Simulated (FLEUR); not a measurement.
# A series of single points on CdTe

System: CdTe (P6₃mc, 4 atoms in the cell).
Method: Kohn-Sham DFT of a periodic cell, PBEsol, all-electron, no spin polarisation (FLEUR MaX-R8.1 (later development tree)).

The 7 runs differ only in the geometry, by an even scaling of the cell at fixed fractional positions. The structure derives from a Materials Project entry.

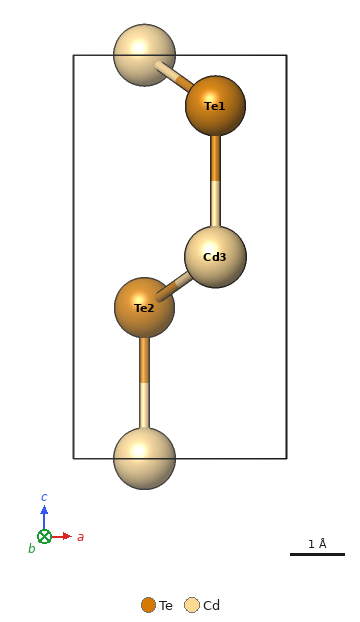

Figure 1. The structure of run 4 (ball-and-stick view of the cell of the calculation, along the b axis; atoms are numbered from 1 in the order of the input). An atom can appear more than once, as a periodic image.

## Input of run 4
```
<?xml version="1.0" encoding="UTF-8" standalone="no"?>
<fleurInput fleurInputVersion="0.39">
   <comment>
      CdTe                                                                                                
   </comment>
   <calculationSetup>
      <cutoffs Kmax="4.3" Gmax="13.3" GmaxXC="13.3" numbands="0"/>
      <scfLoop itmax="60" minDistance="0.00001" maxIterBroyd="15" imix="Anderson" alpha="0.05" precondParam="0.0" spinf="2.0" sdNocoIR="T"/>
      <coreElectrons ctail="T" frcor="F" kcrel="0" coretail_lmax="0"/>
      <xcFunctional name="PBEs" relativisticCorrections="F"/>
      <magnetism jspins="1"/>
      <soc l_soc="F" theta="0.0" phi="0.0" spav="F"/>
      <expertModes spex="0" secvar="F"/>
      <geometryOptimization l_f="F" forcealpha="1.0" forcemix="BFGS" epsdisp="0.00001" epsforce="0.00001"/>
      <ldaU l_linMix="F" mixParam="0.05" spinf="1.0"/>
   </calculationSetup>
   <cell>
      <bzIntegration valenceElectrons="84.0" mode="hist" fermiSmearingEnergy="0.00183747">
         <kPointListSelection listName="default-1"/>
         <!-- k-points included here -->
         <xi:include xmlns:xi="http://www.w3.org/2001/XInclude" href="kpts.xml"> </xi:include>
      </bzIntegration>
      <!-- symmetry operations included here -->
      <xi:include xmlns:xi="http://www.w3.org/2001/XInclude" href="sym.xml"> </xi:include>
      <bulkLattice scale="1.0">
         <bravaisMatrix>
            <row-1>    8.7556059835428375     0.0000000000000000     0.0000000000000000</row-1>
            <row-2>   -4.3778029917714187     7.5825772071669784     0.0000000000000000</row-2>
            <row-3>    0.0000000000000000     0.0000000000000000    14.3665147010457286</row-3>
         </bravaisMatrix>
      </bulkLattice>
   </cell>
   <atomSpecies>
      <species name="Tellurium (Te)" element="Te" atomicNumber="52">
         <mtSphere radius="2.28" gridPoints="781" logIncrement="0.017"/>
         <atomicCutoffs lmax="9" lnonsphr="9"/>
         <electronConfig flipSpins="F">
            <coreConfig>(1s1/2) (2s1/2) (2p1/2) (2p3/2) (3s1/2) (3p1/2) (3p3/2) (4s1/2) (3d3/2) (3d5/2)</coreConfig>
            <valenceConfig>(4p1/2) (4p3/2) (5s1/2) (4d3/2) (4d5/2) (5p1/2) (5p3/2)</valenceConfig>
            <stateOccupation state="(5p1/2)" spinUp="0.666667" spinDown="0.666667"/>
            <stateOccupation state="(5p3/2)" spinUp="1.333333" spinDown="1.333333"/>
         </electronConfig>
         <energyParameters s="5" p="5" d="5" f="4"/>
         <lo type="SCLO" l="1" n="4" eDeriv="0"/>
         <lo type="SCLO" l="1" n="4" eDeriv="1"/>
         <lo type="SCLO" l="2" n="4" eDeriv="0"/>
         <lo type="SCLO" l="2" n="4" eDeriv="1"/>
         <lo type="SCLO" l="0" n="5" eDeriv="2"/>
         <lo type="SCLO" l="3" n="4" eDeriv="2"/>
      </species>
      <species name="Cadmium (Cd)" element="Cd" atomicNumber="48">
         <mtSphere radius="2.54" gridPoints="867" logIncrement="0.015"/>
         <atomicCutoffs lmax="10" lnonsphr="10"/>
         <electronConfig flipSpins="F">
            <coreConfig>(1s1/2) (2s1/2) (2p1/2) (2p3/2) (3s1/2) (3p1/2) (3p3/2) (3d3/2) (3d5/2)</coreConfig>
            <valenceConfig>(4s1/2) (4p1/2) (4p3/2) (5s1/2) (4d3/2) (4d5/2)</valenceConfig>
         </electronConfig>
         <energyParameters s="5" p="5" d="4" f="4"/>
         <lo type="SCLO" l="0" n="4" eDeriv="0"/>
         <lo type="SCLO" l="1" n="4" eDeriv="0"/>
         <lo type="SCLO" l="1" n="4" eDeriv="1"/>
         <lo type="SCLO" l="2" n="4" eDeriv="2"/>
         <lo type="SCLO" l="3" n="4" eDeriv="2"/>
      </species>
   </atomSpecies>
   <atomGroups>
      <atomGroup species="Tellurium (Te)">
         <relPos label="                   1">-1.000/3.000 1.000/3.000 -.1253645600</relPos>
         <relPos label="                   2">1.000/3.000 -1.000/3.000 .3746354400</relPos>
         <force calculate="T" relaxXYZ="TTT"/>
      </atomGroup>
      <atomGroup species="Cadmium (Cd)">
         <relPos label="                   3">-1.000/3.000 1.000/3.000 -.4996354400</relPos>
         <relPos label="                   4">1.000/3.000 -1.000/3.000 .0003645600</relPos>
         <force calculate="T" relaxXYZ="TTT"/>
      </atomGroup>
   </atomGroups>
   <output dos="F" band="F" slice="F">
      <checks vchk="F" cdinf="F"/>
      <bandDOS minEnergy="-.5*Htr" maxEnergy="0.5*Htr" sigma="0.015" storeEVData="T"/>
      <vacuumDOS vacdos="F" integ="F" star="F" nstars="0" locx1="0.0" locy1="0.0" locx2="0.0" locy2="0.0" nstm="0" tworkf="0.0"/>
      <unfoldingBand unfoldBand="F" supercellX="1" supercellY="1" supercellZ="1"/>
      <plotting iplot="0" polar="F">
         <plot TwoD="T" vec1="  1.0  0.0  0.0" vec2="  0.0  1.0  0.0" vec3="  0.0  0.0  1.0" zero="  0.0  0.0  0.0" file="plot"/>
      </plotting>
      <chargeDensitySlicing numkpt="0" minEigenval="0.0" maxEigenval="0.0" nnne="0" pallst="F"/>
      <specialOutput eonly="F"/>
      <moessbauerParams electricFieldGradient="T" isomerShift="T" coreHyperfine="T" valenceHyperfine="T"/>
      <magneticCircularDichroism mcd="F" energyLo="-10.0" energyUp="0.0"/>
   </output>
  <!-- We include the file relax.xml here to enable relaxations (see documentation) -->
  <xi:include xmlns:xi="http://www.w3.org/2001/XInclude" href="relax.xml"> <xi:fallback/> </xi:include>
</fleurInput>
```

Command:
```bash
inpgen -f crystal.txt -profile fastHighL; mpirun -n 4 fleur_MPI -pe_per_kpt 1
```

Run 6 has the same physical settings and fractional positions; its lattice vectors (Å) are:
```
   4.694238    0.000000    0.000000
  -2.347119    4.065330    0.000000
   0.000000    0.000000    7.702476
```

## Results, with one run withheld

```tsv
run	volume per atom (Å³)	free energy per atom, from the lowest run given (meV)	gap on the mesh (eV)
1	33.214	3.50	0.77
2	33.921	0.00	0.71
3	34.628	0.48	0.65
4	35.334	4.37	0.58
5	36.041	11.40	0.53
6	36.748	?	?
7	37.454	33.35	0.41
```

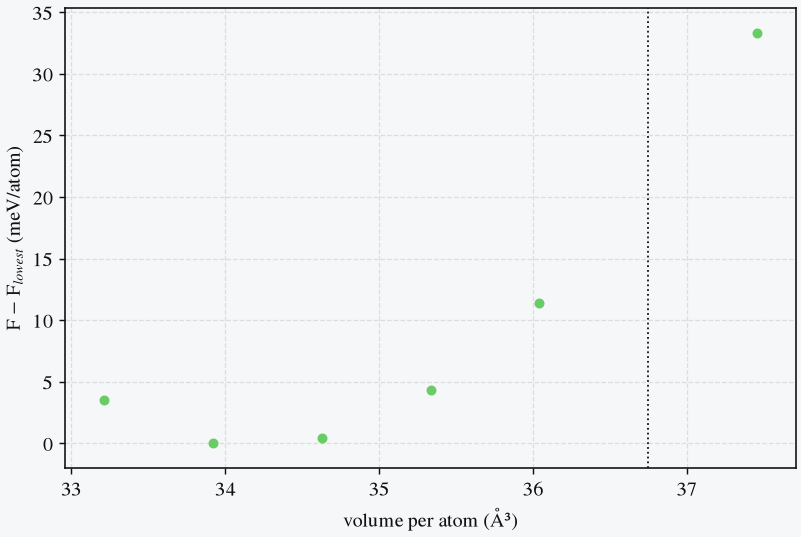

Figure 2. Free energy per atom of the runs given; the dotted line marks run 6.

Fit the runs given and predict run 6.

A cubic polynomial in V^(−2/3) (the Birch–Murnaghan form), fitted to the 6 runs given, misses them by at most 0.02 meV per atom. With x = V^(−2/3) − 0.09336 Å⁻², it reads F = 2.446 − 3415.5 x + 1.0735e+06 x² + 4.3718e+06 x³ (meV per atom). At run 6 it gives 21.16 meV per atom, and the run itself gives 21.12. The fit has its minimum at 34.187 Å³ per atom, where V d²F/dV² gives 41.1 GPa. Cell shape and fractional positions are held, so this is the stiffness under even scaling; the relaxed bulk modulus wasn't computed. The gap on the mesh goes, without turning, from 0.77 eV in run 1 to 0.41 eV in run 7; run 6 has 0.47 eV. These are gaps of this functional on this mesh, which can miss the band edges; they aren't the measured gap.

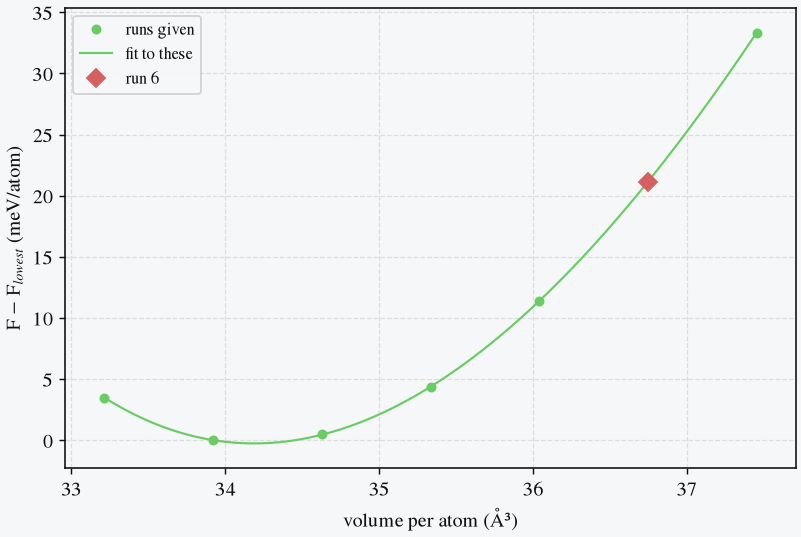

Figure 3. The fit and the withheld run.

## Output (run 6)
```
Welcome to FLEUR        (www.flapw.de)
      MaX-Release 8.1          (www.max-centre.eu)

 ========== k-point set info ==========
 Selected k-point list: default-1
 k-point list type: mesh
 7 x 7 x 4
 Number of k points: 24

 ------------Calculation Setup---------------------------
 Number of MPI-tasks      :            4
 Number of PE/node        :            4
 Number of OMP-threads    :            1
 Using exactly            1  PE per kpt
 Using exactly            1  PE per kpt
 Using exactly            1  PE per kpt
 k-points in parallel     :            4
 pe's per k-point         :            1
 No of k-point loops      :            6
 Using exactly            1  PE per kpt
 Eigenvalue solver        :       lapack
 Number of basis functions:         1515
 Approximate size of matrices (H+S) per k-point:         0.068 GB
 --------------------------------------------------------

 Iteration:     1   Distance:       5.22159490 me/bohr^3

 Iteration:     2   Distance:       4.81050274 me/bohr^3

 Iteration:     3   Distance:       2.89527727 me/bohr^3

 Iteration:     4   Distance:       0.87262368 me/bohr^3

 Iteration:     5   Distance:       0.65090341 me/bohr^3

 Iteration:     6   Distance:       0.11868825 me/bohr^3

 Iteration:     7   Distance:       0.07739429 me/bohr^3

 Iteration:     8   Distance:       0.03576466 me/bohr^3

 Iteration:     9   Distance:       0.00462197 me/bohr^3

 Iteration:    10   Distance:       0.00400585 me/bohr^3

 Iteration:    11   Distance:       0.00050733 me/bohr^3

 Iteration:    12   Distance:       0.00024714 me/bohr^3

 Iteration:    13   Distance:       0.00007751 me/bohr^3

 Iteration:    14   Distance:       0.00002235 me/bohr^3

 Iteration:    15   Distance:       0.00000578 me/bohr^3

 ********************************************************************
 Run finished successfully
 Stop message:
   all done
 ********************************************************************
```

Wall-clock times with 4 atoms in the input: PBEsol equation of state (6 runs), 4.7 to 6.1 min each; PBEsol single point, 6 min. They ran on 4 MPI ranks of Intel Xeon Platinum 8175M (Skylake/Cascade Lake). This isn't a like-for-like benchmark. The hosts were shared with other jobs.
